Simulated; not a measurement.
**Geometry relaxation of NaCl (part 1 of 3)**

NaCl (slab, 16 atoms in the cell), computed with DFT PBE+D3(BJ), scalar-relativistic, plane waves, PAW, no spin polarisation.

The structure derives from an entry of the Crystallography Open Database. The input holds or restrains some coordinates. It belongs to a series of runs on one base structure; here: clean slab, lower planes held. Figures and captions count atoms from 1; the log counts them from 0 in places.

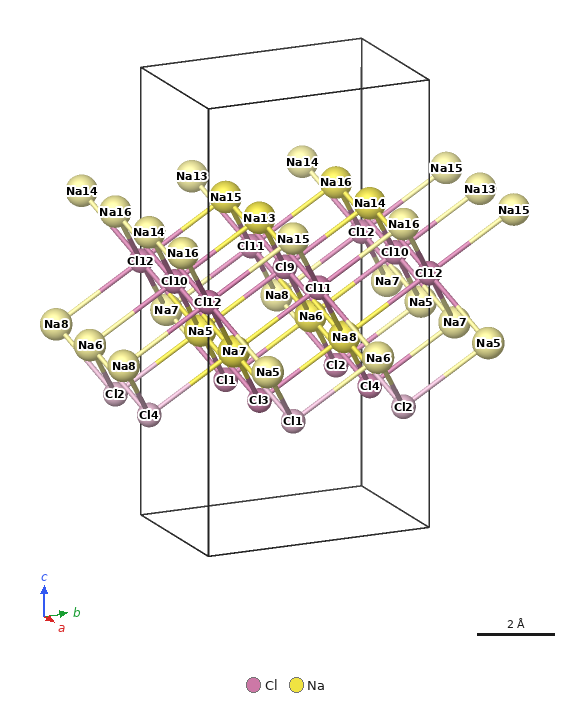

**Figure 1.** The input geometry (ball-and-stick view of the cell of the calculation, with the vacuum cut short, seen slightly off an axis; neighbours outside the cell are drawn fainter; atoms are numbered from 1 in the order of the input). An atom can appear more than once, as a periodic image. Near neighbours in the periodic cell (some may lie outside the picture): Cl has 3 Na at 2.79 Å; Na has 6 Cl at 2.79 Å; Cl has 6 Na at 2.79 Å; Na has 3 Cl at 2.79 Å.

## Summary

- outcome: converged under the restraints of the input
- electrons treated: 128
- free energy: −20549.6934 eV
- work function, top face: 2.17 eV
- work function, bottom face: 8.41 eV
- Fermi energy: −2.351 eV
- gap on the k-point mesh: none (metallic)
- final volume: 1121.46 Å³
- work function (upper face): 2.17 eV
- largest force (length of the vector) at the end, held atoms and coordinates included: 1.123 eV/Å
- hardware: 4 threads of Intel Xeon (Sapphire Rapids), 16 GiB of memory available, shared host
- wall time: 17 s (CPU time 60 s)
- peak memory: 1.3 GiB

## Notes

Warnings of the run: the density in the vacuum is higher than it should be, so vacuum levels may be off.

## Input
```yaml
crystal:
  lattice:
    - [7.8849376734, 0.0, 0.0]
    - [-3.9424688367, 6.8285563324, 0.0]
    - [0.0, 0.0, 20.8285184884]
  atoms:
    - { symbol: Cl, position: [0.1666666667, 0.3333333333, 0.3840887677] }
    - { symbol: Cl, position: [0.1666666667, 0.8333333333, 0.3840887677] }
    - { symbol: Cl, position: [0.6666666667, 0.3333333333, 0.3840887677] }
    - { symbol: Cl, position: [0.6666666667, 0.8333333333, 0.3840887677] }
    - { symbol: Na, position: [0.3333333333, 0.1666666667, 0.4613629226] }
    - { symbol: Na, position: [0.3333333333, 0.6666666667, 0.4613629226] }
    - { symbol: Na, position: [0.8333333333, 0.1666666667, 0.4613629226] }
    - { symbol: Na, position: [0.8333333333, 0.6666666667, 0.4613629226] }
    - { symbol: Cl, position: [0.5, 0.5, 0.5386370774] }
    - { symbol: Cl, position: [0.5, 0.0, 0.5386370774] }
    - { symbol: Cl, position: [0.0, 0.5, 0.5386370774] }
    - { symbol: Cl, position: [0.0, 0.0, 0.5386370774] }
    - { symbol: Na, position: [0.6666666667, 0.3333333333, 0.6159112323] }
    - { symbol: Na, position: [0.6666666667, 0.8333333333, 0.6159112323] }
    - { symbol: Na, position: [0.1666666667, 0.3333333333, 0.6159112323] }
    - { symbol: Na, position: [0.1666666667, 0.8333333333, 0.6159112323] }
basis:
  ecutwfc: 420
kpoints:
  mp_grid: { grid: [2, 2, 1] }
hamiltonian:
  xc: pbe
  dispersion: d3bj
scf:
  occupations: { method: gaussian, width: 0.05 }
output:
  forces: true
  eigenvalues: true
relax:
  adjacent_minimum: "off"
  f_tol: 0.03
  max_steps: 70
  constraints: [{ sites: [0, 1, 2, 3, 4, 5, 6, 7] }]
efield:
  axis: 3
  dipole_correction: true
  ramp_width: 0.04
```

Launch command:
```bash
dft run input.yaml --threads 4 --pin off --max-ram 12288MiB --backend cpu --events-out ev --progress --plain --runs-dir out
```

## Log
```
Engine: dft, x86_64-unknown-linux-gnu
Pseudopotentials: kind: paw
Pseudopotential: Cl, paw, valence charge 7, recommended cutoff 420 eV (normal), Cl.paw
Pseudopotential: Na, paw, valence charge 9, recommended cutoff 420 eV (normal), Na.paw
Functional definition: PBE
  parameter kappa = 0.804
  parameter beta = 0.06672455060314922
  exchange = pbe_x(kappa = kappa, mu = beta*pi^2/3)
  correlation = pbe_c(beta = beta)
Crystal: 16 atoms, lattice volume = 1121.465 Å³
Basis set: ecut = 420 eV, 21975 PW (Γ), exchange–correlation on 108×108×288 points (8 copies of the dense FFT grid, shifted against one another)
Bands: 80, of which v1, the nominal top of the filled ones, is band 64 counted from 1 (63 counted from 0)
Symmetry: 24 space group operations
Space group: P3m1 (ITA 156), of the structure as read, at distance tolerance 1.0e-4 Å
k-points: 2 of 4
Non-local potential: Cl, projectors of the file, l = 0: 2, l = 1: 2, l = 2: 2
Non-local potential: Na, projectors of the file, l = 0: 3, l = 1: 2, l = 2: 1
PAW form: soft (Blöchl's): semilocal exchange-correlation on the pseudo side does not see the compensation charge
PAW one-centre angular grid: Cl, 110 points (default); XC on 64 Gauss nodes
PAW one-centre angular grid: Na, 110 points (default); XC on 64 Gauss nodes
Initial density: superposition of atomic densities (neutral atoms: chi_scale 0, normalization atom), corrected by the library's trained network
Initial wavefunctions: pseudopotential atomic-orbital guess
Functional: x = pbe(κ = 0.804, μ = 0.2195149727645171), c = pbe(β = 0.06672455060314922)
SCF iter   1: F=—  HF=-20549.102845 eV  |F-HF|=—  |Δ(HF+E_count)|=         —  Δρ=4.23e-3  dr2=3.68e0  ethr=1.77e-3  p=1.454 e·Å  D=2.35e-1 V/Å  ΔV_dip=-4.89 eV  dr2_dipole=1.87e0  V_vac-E_F(+/−)=3.52/8.41 eV  ⟨swp⟩=8.5  Hψ=804  notcnv=0  defer=11
efield: sawtooth ramp at fractional position 0.9800 (placed from the atoms, in the widest stretch of the axis that holds none; the zero of the levels goes with the place), width 0.0400; the density the first Hamiltonian is built on has a dipole p = 1.454 e·Å; the dipole correction subtracts the counter field D = 2.35e-1 V/Å, which shifts the + side's vacuum level by -4.89 eV against the − side's; the planar-averaged density in the ramp window peaks in size at 1.8e-5 e/Å³
preconditioner: auto → LDOS  [insulator: Δε(μ)=0.629 eV  Ē_g=7.678 eV  σ=0.050 eV  W_gap=0.52  n_scr=138 (ndim 8)  ℏωp=8.3 eV  f_vac=0.588  D(μ)=12.38/eV (n_scr^D=50)  ε∞_Penn≈2.2  β→1.0]
SCF iter   2: F=—  HF=-20548.691042 eV  |F-HF|=—  |Δ(HF+E_count)|=   4.12e-1  Δρ=3.13e-3  dr2=1.70e0  ethr=1.77e-3  p=1.727 e·Å  D=2.79e-1 V/Å  ΔV_dip=-5.80 eV  dr2_dipole=7.77e-1  V_vac-E_F(+/−)=2.78/8.58 eV  ⟨swp⟩=1.5  Hψ=189  notcnv=0  defer=19
SCF iter   3: F=—  HF=-20548.787208 eV  |F-HF|=—  |Δ(HF+E_count)|=   9.62e-2  Δρ=3.85e-3  dr2=2.54e0  ethr=1.33e-3  p=1.624 e·Å  D=2.62e-1 V/Å  ΔV_dip=-5.46 eV  dr2_dipole=1.29e0  V_vac-E_F(+/−)=3.00/8.45 eV  ⟨swp⟩=1.5  Hψ=146  notcnv=0  defer=19
SCF iter   4: F=—  HF=-20548.684286 eV  |F-HF|=—  |Δ(HF+E_count)|=   1.03e-1  Δρ=1.93e-3  dr2=7.11e-1  ethr=1.33e-3  p=1.704 e·Å  D=2.75e-1 V/Å  ΔV_dip=-5.73 eV  dr2_dipole=3.59e-1  V_vac-E_F(+/−)=2.74/8.47 eV  ⟨swp⟩=1.5  Hψ=142  notcnv=0  defer=19
SCF iter   5: F=—  HF=-20548.669774 eV  |F-HF|=—  |Δ(HF+E_count)|=   1.45e-2  Δρ=5.30e-4  dr2=3.12e-2  ethr=5.55e-4  p=1.736 e·Å  D=2.80e-1 V/Å  ΔV_dip=-5.83 eV  dr2_dipole=1.26e-2  V_vac-E_F(+/−)=2.71/8.54 eV  ⟨swp⟩=1.5  Hψ=186  notcnv=0  defer=17
SCF iter   6: F=—  HF=-20548.671129 eV  |F-HF|=—  |Δ(HF+E_count)|=   1.35e-3  Δρ=6.24e-4  dr2=7.38e-2  ethr=2.44e-5  p=1.725 e·Å  D=2.78e-1 V/Å  ΔV_dip=-5.80 eV  dr2_dipole=3.95e-2  V_vac-E_F(+/−)=2.72/8.52 eV  ⟨swp⟩=1.0  Hψ=143  notcnv=0  defer=17
SCF iter   7: F=—  HF=-20548.679738 eV  |F-HF|=—  |Δ(HF+E_count)|=   8.61e-3  Δρ=2.76e-3  dr2=1.26e0  ethr=2.44e-5  p=1.760 e·Å  D=2.84e-1 V/Å  ΔV_dip=-5.91 eV  dr2_dipole=6.16e-1  V_vac-E_F(+/−)=2.65/8.57 eV  ⟨swp⟩=1.0  Hψ=143  notcnv=0  defer=17  recentre
SCF iter   8: F=—  HF=-20548.669631 eV  |F-HF|=—  |Δ(HF+E_count)|=   1.01e-2  Δρ=2.10e-4  dr2=7.82e-3  ethr=2.44e-5  p=1.739 e·Å  D=2.81e-1 V/Å  ΔV_dip=-5.85 eV  dr2_dipole=4.29e-3  V_vac-E_F(+/−)=2.69/8.54 eV  ⟨swp⟩=1.0  Hψ=143  notcnv=0  defer=17
SCF iter   9: F=—  HF=-20548.670730 eV  |F-HF|=—  |Δ(HF+E_count)|=   1.10e-3  Δρ=5.14e-4  dr2=4.50e-2  ethr=6.11e-6  p=1.740 e·Å  D=2.81e-1 V/Å  ΔV_dip=-5.85 eV  dr2_dipole=2.26e-2  V_vac-E_F(+/−)=2.68/8.53 eV  ⟨swp⟩=1.0  Hψ=160  notcnv=0  defer=17
SCF iter  10: F=—  HF=-20548.669873 eV  |F-HF|=—  |Δ(HF+E_count)|=   8.56e-4  Δρ=7.32e-5  dr2=7.76e-4  ethr=6.11e-6  p=1.748 e·Å  D=2.82e-1 V/Å  ΔV_dip=-5.88 eV  dr2_dipole=3.84e-4  V_vac-E_F(+/−)=2.66/8.54 eV  ⟨swp⟩=1.0  Hψ=143  notcnv=0  defer=17
SCF iter  11: F=—  HF=-20548.669866 eV  |F-HF|=—  |Δ(HF+E_count)|=   7.65e-6  Δρ=3.02e-5  dr2=1.67e-4  ethr=6.07e-7  p=1.749 e·Å  D=2.82e-1 V/Å  ΔV_dip=-5.88 eV  dr2_dipole=7.96e-5  V_vac-E_F(+/−)=2.66/8.54 eV  ⟨swp⟩=1.0  Hψ=143  notcnv=0  defer=17
SCF iter  12: F=-20548.669838 eV  HF=-20548.669863 eV  |F-HF|=2.51e-5  |Δ(HF+E_count)|=   2.20e-6  Δρ=1.02e-5  dr2=1.81e-5  ethr=1.76e-8  p=1.749 e·Å  D=2.82e-1 V/Å  ΔV_dip=-5.88 eV  dr2_dipole=8.43e-6  V_vac-E_F(+/−)=2.66/8.54 eV  ⟨swp⟩=14.0  Hψ=652  notcnv=0
SCF 1 converged in 12 iterations: F = -20548.669838 eV  dr2 = 1.81e-5
  greatest PAW one-centre occupation: 0.999 electrons in one spin orbital (limit 2), on the Na atom at site 15 (counted from 0), in its partial waves of l = 0
relax step   1: F+E_penalty+E_count = -20548.66983819 eV  Δ(F+E_penalty+E_count) = +0.000e0 eV  max|allowed force component| = 1.083e0 eV/Å  Δτ_max = 0.0000 Å  (12 SCF iters, dr2 threshold 2.25e-5 eV, accepted)
Initial density: handed on by an earlier stage of this run
Initial wavefunctions: those handed on with the density
iter 1 solved again at ethr=1.03e-3 eV; its pass at ethr=3.10e-3 eV (dr2=1.31e0 eV) is discarded
SCF iter   1: F=—  HF=-20549.452662 eV  |F-HF|=—  |Δ(HF+E_count)|=         —  Δρ=4.31e-3  dr2=1.29e0  ethr=1.03e-3  p=1.749 e·Å  D=2.82e-1 V/Å  ΔV_dip=-5.88 eV  dr2_dipole=5.05e-1  V_vac-E_F(+/−)=2.58/8.46 eV  ⟨swp⟩=1.0  Hψ=493  notcnv=0  defer=17
efield: sawtooth ramp at fractional position 0.9800 (handed on by an earlier solve), width 0.0400; the density the first Hamiltonian is built on has a dipole p = 1.749 e·Å; the dipole correction subtracts the counter field D = 2.82e-1 V/Å, which shifts the + side's vacuum level by -5.88 eV against the − side's; the planar-averaged density in the ramp window peaks in size at 8.3e-6 e/Å³
preconditioner: auto → LDOS  [insulator: Δε(μ)=0.147 eV  Ē_g=7.232 eV  σ=0.050 eV  W_gap=0.54  n_scr=138 (ndim 8)  ℏωp=8.3 eV  f_vac=0.592  D(μ)=13.99/eV (n_scr^D=50)  ε∞_Penn≈2.3  β→1.0]
SCF iter   2: F=—  HF=-20549.420040 eV  |F-HF|=—  |Δ(HF+E_count)|=   3.26e-2  Δρ=3.23e-3  dr2=3.04e-1  ethr=1.00e-3  p=1.807 e·Å  D=2.92e-1 V/Å  ΔV_dip=-6.07 eV  dr2_dipole=2.86e-2  V_vac-E_F(+/−)=2.43/8.51 eV  ⟨swp⟩=2.0  Hψ=206  notcnv=0  defer=17
SCF iter   3: F=—  HF=-20549.354855 eV  |F-HF|=—  |Δ(HF+E_count)|=   6.52e-2  Δρ=1.18e-3  dr2=3.35e-2  ethr=2.38e-4  p=1.790 e·Å  D=2.89e-1 V/Å  ΔV_dip=-6.02 eV  dr2_dipole=5.68e-3  V_vac-E_F(+/−)=2.47/8.49 eV  ⟨swp⟩=2.5  Hψ=263  notcnv=0  defer=17
SCF iter   4: F=—  HF=-20549.349892 eV  |F-HF|=—  |Δ(HF+E_count)|=   4.96e-3  Δρ=1.03e-4  dr2=4.03e-4  ethr=2.62e-5  p=1.791 e·Å  D=2.89e-1 V/Å  ΔV_dip=-6.02 eV  dr2_dipole=3.56e-6  V_vac-E_F(+/−)=2.47/8.49 eV  ⟨swp⟩=2.0  Hψ=222  notcnv=0  defer=17
SCF iter   5: F=—  HF=-20549.350120 eV  |F-HF|=—  |Δ(HF+E_count)|=   2.28e-4  Δρ=7.95e-5  dr2=7.59e-4  ethr=3.15e-7  p=1.788 e·Å  D=2.89e-1 V/Å  ΔV_dip=-6.01 eV  dr2_dipole=3.28e-4  V_vac-E_F(+/−)=2.47/8.48 eV  ⟨swp⟩=2.0  Hψ=212  notcnv=0  defer=17
SCF iter   6: F=—  HF=-20549.350114 eV  |F-HF|=—  |Δ(HF+E_count)|=   5.62e-6  Δρ=5.65e-5  dr2=4.62e-4  ethr=3.15e-7  p=1.788 e·Å  D=2.88e-1 V/Å  ΔV_dip=-6.01 eV  dr2_dipole=1.94e-4  V_vac-E_F(+/−)=2.48/8.48 eV  ⟨swp⟩=1.5  Hψ=152  notcnv=0  defer=17
SCF iter   7: F=—  HF=-20549.350107 eV  |F-HF|=—  |Δ(HF+E_count)|=   7.09e-6  Δρ=3.74e-5  dr2=8.78e-5  ethr=3.15e-7  p=1.787 e·Å  D=2.88e-1 V/Å  ΔV_dip=-6.01 eV  dr2_dipole=3.48e-5  V_vac-E_F(+/−)=2.48/8.48 eV  ⟨swp⟩=1.5  Hψ=144  notcnv=0  defer=17
SCF iter   8: F=-20549.350092 eV  HF=-20549.350099 eV  |F-HF|=6.74e-6  |Δ(HF+E_count)|=   8.68e-6  Δρ=1.36e-5  dr2=1.07e-5  ethr=5.72e-8  p=1.788 e·Å  D=2.88e-1 V/Å  ΔV_dip=-6.01 eV  dr2_dipole=1.13e-6  V_vac-E_F(+/−)=2.48/8.49 eV  ⟨swp⟩=13.5  Hψ=740  notcnv=0
SCF 2 converged in 8 iterations: F = -20549.350092 eV  dr2 = 1.07e-5
relax step   2: F+E_penalty+E_count = -20549.35009186 eV  Δ(F+E_penalty+E_count) = -6.803e-1 eV  max|allowed force component| = 6.011e-1 eV/Å  Δτ_max = 0.1949 Å  (8 SCF iters, dr2 threshold 7.33e-5 eV, accepted)
iter 1 solved again at ethr=6.44e-4 eV; its pass at ethr=3.10e-3 eV (dr2=8.25e-1 eV) is discarded
```
